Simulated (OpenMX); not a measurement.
Input file:

```
System.CurrrentDirectory             ./
System.Name                          Sc
DATA.PATH                            ./DFT_DATA13
level.of.stdout                      1
level.of.fileout                     1
Species.Number                       1
<Definition.of.Atomic.Species
  Sc  Sc7.0-s3p2d2           Sc_PBE13
Definition.of.Atomic.Species>

Atoms.Number                         2
Atoms.SpeciesAndCoordinates.Unit     FRAC
<Atoms.SpeciesAndCoordinates
    1  Sc    0.6691860000    0.3239330000    0.7463070000   5.500  5.500
    2  Sc    0.3351240000    0.6657790000    0.2468990000   5.500  5.500
Atoms.SpeciesAndCoordinates>

Atoms.UnitVectors.Unit               Ang
<Atoms.UnitVectors
     3.3090000000    0.0000000000    0.0000000000
    -1.6545000000    2.8656780611    0.0000000000
     0.0000000000    0.0000000000    5.2733000000
Atoms.UnitVectors>

scf.XcType                           GGA-PBE
scf.SpinPolarization                 off
scf.ElectronicTemperature            580.226
scf.energycutoff                     350.0
scf.maxIter                          100
scf.EigenvalueSolver                 band
scf.Kgrid                            9 9 5
scf.Mixing.Type                      rmm-diisk
scf.Init.Mixing.Weight               0.05
scf.Min.Mixing.Weight                0.001
scf.Max.Mixing.Weight                0.3
scf.Mixing.History                   25
scf.Mixing.StartPulay                8
scf.criterion                        1.0e-8
scf.stress.tensor                    on
MD.Type                              nomd
```

Command:

```sh
openmx Sc.dat -nt 1 > Sc.std
```

Below, planes, directions and counts refer to the conventional cell (a = 3.31 Å, b = 5.27 Å, c = 3.31 Å, α = 90.00°, β = 120.00°, γ = 90.00°).

Space group P2₁/m (the symbol depends on the tolerance); changed on purpose from its base cell (atoms moved at random by about 0.05 A).

All numbers below come from Kohn-Sham DFT of a periodic cell, PBE, OpenMX 2013 PBE set (OpenMX).

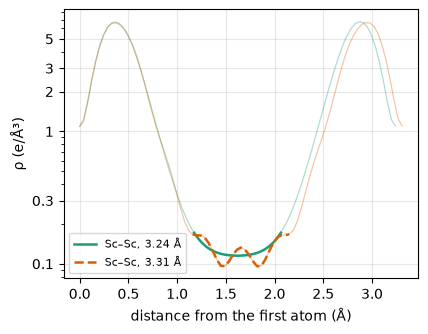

Sc. Valence electron density along straight lines between neighbouring atoms. Thin, pale parts lie inside the atomic spheres.

In a pseudopotential calculation such maps are meaningful between the atoms, not at the nuclei.

### What can be read from the curves?

Sc–Sc (3.24 Å): ρ is about 0.12 e/Å³ halfway.
Sc–Sc (3.31 Å): the density is about 0.13 e/Å³ at the midpoint, with its minimum of 0.1 e/Å³ about 1.5 Å from Sc.

Timing: the PBE single point behind this (2 atoms in its input) took 2.2 min on one thread of Intel Xeon Platinum 8259CL (Skylake/Cascade Lake). The host was shared with other jobs.
